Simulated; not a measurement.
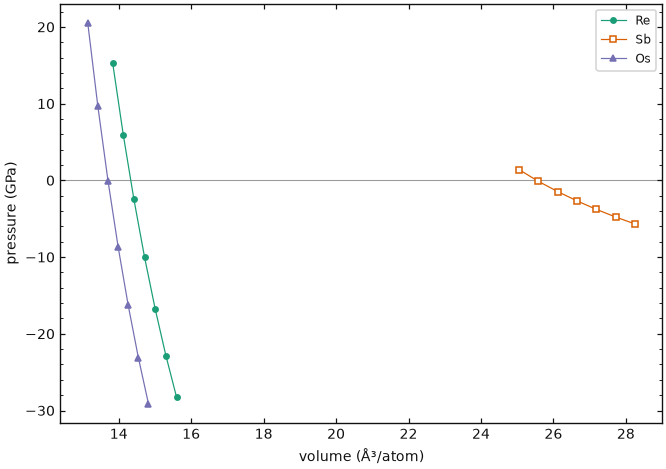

Plotted: pressure against volume, with one curve for each element, for Os, Re and Sb (all in space group P6_3/mmc (No. 194)).

Method: all-electron LAPW DFT, no spin polarisation; energies at scaled volumes of the given cell, shape and fractions fixed, counted from the fit's minimum, third-order Birch-Murnaghan fit. Level: LDA.

- occupations: Fermi–Dirac
- smearing width: 0.05 eV
- potentials: all electron LAPW, scalar relativistic

Settings that differ: Re: k mesh 11×11×6; Sb: k mesh 9×9×5; Os: k mesh 11×11×6.

Order the curves by fitted equilibrium volume, smallest first.

Os 13.702, Re 14.329, Sb 25.540 Å³/atom.

Order the curves by fitted bulk modulus, smallest first.

Sb 68.0, Re 401.6, Os 447.5 GPa.

For Re: how does the pressure vary with volume?

It falls from 15.35 GPa at volume 13.83 Å³/atom to −28.26 GPa at 15.60 Å³/atom, and changes sign near 14.33 Å³/atom.

For Sb: what does the pressure do across the range?

It falls from 1.39 GPa at volume 25.05 Å³/atom to −5.68 GPa at 28.25 Å³/atom, and changes sign near 25.54 Å³/atom.

Limits of the calculation: the atomic fractions, and in a volume scan the shape, are frozen while scaling, which makes layered, chain and framework solids too stiff.

Time and hardware: 3 timed runs behind this (LDA equation of state; inputs of 2 atoms) took 31 s to 3.5 min of wall time each, on one thread of Arm Neoverse V2 or Intel Xeon Platinum 8488C (Sapphire Rapids). The hosts were shared, so the times are rough. The program was a development build.
